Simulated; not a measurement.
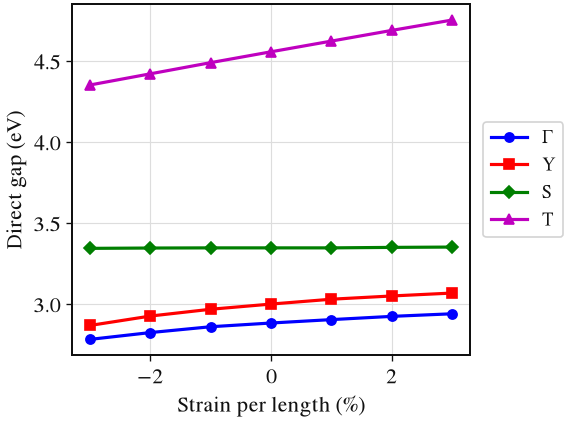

Direct gap at each named k point. The names follow the standardised cell of this lattice; in reduced coordinates of the cell that was run, Y is (0, 0, 0.5), S is (0.5, 0, 0) and T is (0, −0.5, 0.5).

System: Ta2O5, space group Cmmm (No. 65), 7 atoms in the primitive cell, relaxed with r2SCAN; unstrained, a = 3.84 Å, b = 3.86 Å, c = 6.79 Å, α = 90.00°, β = 106.41°, γ = 90.00°. The cell is strained along z with the other two lengths held, and the atoms are relaxed again with r2SCAN. Points keep the names and reduced coordinates of the unstrained primitive cell. PBE, built-in PAW set, no spin polarisation, no spin-orbit coupling, 8×6×8 k mesh, 420 eV cutoff, Fermi-Dirac smearing of 0.02 eV.

How does each gap move from −3 % to +3 %?

Answer. Γ rises by 0.16 eV, Y rises by 0.20 eV, S stays within 0.01 eV and T rises by 0.40 eV.

How fast do these gaps move with strain?

Answer. Straight lines through the points have slopes of +26 at Γ, +32 at Y, +1 at S and +67 at T (meV for each 1 % of strain).

The values:
```csv
strain,Γ (eV),Y (eV),S (eV),T (eV)
−3 %,2.78,2.87,3.34,4.35
−2 %,2.82,2.93,3.35,4.42
−1 %,2.86,2.97,3.35,4.49
0 %,2.88,3.00,3.35,4.56
+1 %,2.90,3.03,3.35,4.62
+2 %,2.92,3.05,3.35,4.69
+3 %,2.94,3.07,3.35,4.75
```

The smallest gap over all k points computed is 2.22, 2.24, 2.25, 2.27, 2.28, 2.29 and 2.29 eV in turn; it lies up to 0.65 eV under the lowest value plotted. Spin-orbit coupling is left out, which matters for Ta. LDA, GGA and most meta-GGA functionals understate gaps. The cell comes from a database of computed structures, and whether it is the stable form of this composition wasn't checked.

Time and hardware: 7 timed runs behind this (PBE single point; inputs of 7 atoms) took 8.7 to 10 s of wall time each (median 9.3 s), on 2 threads of AMD EPYC 7R13 (Zen 3). Launch command of the longest: `dft run input.yaml --threads 2 --pin off --max-ram 18432MiB --backend cpu --events-out ev --progress --plain --runs-dir out`. The hosts were shared, so the times are rough. The program was a development build.
